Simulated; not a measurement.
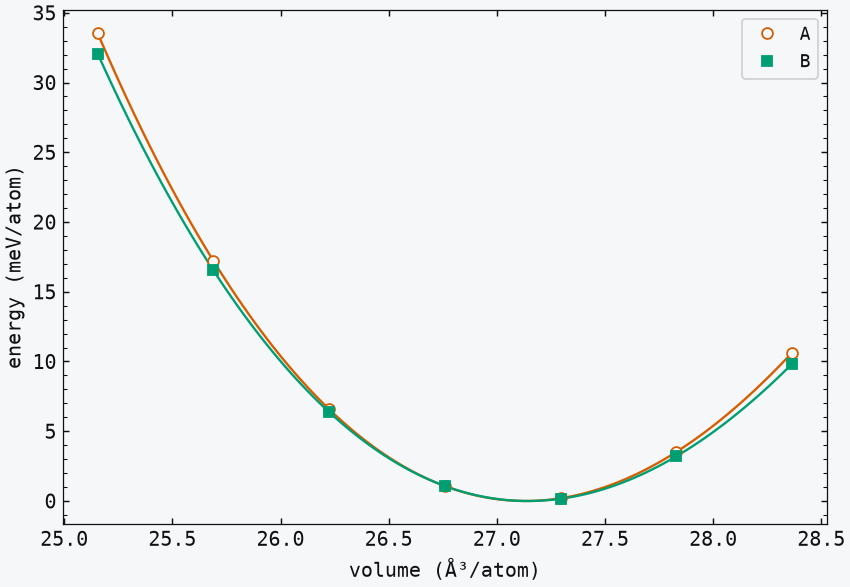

The figure compares two calculations of the energy against volume, each curve from its own zero. The first is for TiTe₂, space group P-3m1 (No. 164).

The cell holds 3 atoms.

Computed with an electronic-structure code: plane-wave DFT, no spin polarisation; energies at scaled volumes of the given cell, shape and fractions fixed, counted from the fit's minimum, third-order Birch-Murnaghan fit. Level: PBE.

k mesh 8×8×4; occupations Fermi–Dirac; smearing width 0.05 eV; potentials built-in PAW; wave cutoff 420 eV; density cutoff 1680 eV.

In the second, the level changes from PBE to r2SCAN. The second calculation uses wave cutoff 500.0 eV.

Q: Which of A and B is the second calculation, and what did the change do?

A: A. The equilibrium volume hardly changes (27.14 and 27.13 Å³/atom) and the bulk modulus rises from 61.9 to 65.6 GPa (+6.0 %).

For both, limits of the calculation: the atomic fractions, and in a volume scan the shape, are frozen while scaling, which makes layered, chain and framework solids too stiff.

V0 and the bulk modulus come from third-order Birch–Murnaghan fits.

Wall times with 3 atoms in the input: PBE single point (7 runs), 1.9 to 2 s each; r2SCAN single point (7 runs), 4.3 to 6.5 s each; PBE equation of state, 13 s; r2SCAN equation of state, 35 s. They ran on 2 threads of Intel Xeon Platinum 8375C (Ice Lake). The times give a sense of scale, and aren't a controlled comparison. The hosts were shared, and the program was a development build.
